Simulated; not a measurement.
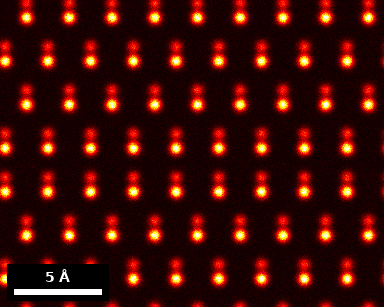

Z-contrast image of TiAl (P-6m2, No. 187) along [101]. Simulation: incoherent imaging, intensity Z^1.7 per atom, probe width 0.54 Å, thin sample. Shot noise was added.

One planar defect was built into the perfect crystal by geometry alone, without relaxation. Host structure: coordinates from a relaxation with DFT PBE, scalar-relativistic, plane waves, PAW.

Where does the periodic pattern break, and how?

A planar fault (a stacking fault or antiphase boundary) runs horizontally about 9 Å below the top edge. The part above it is shifted along the boundary by 1/2 of the 2.45 Å repeat of the rows (1.2 Å to the right, the same as to the left); both parts keep the same orientation.

The PBE cell relaxation behind this (2 atoms in its input) took 18 s on one thread (processor not recorded). The program was a development build.
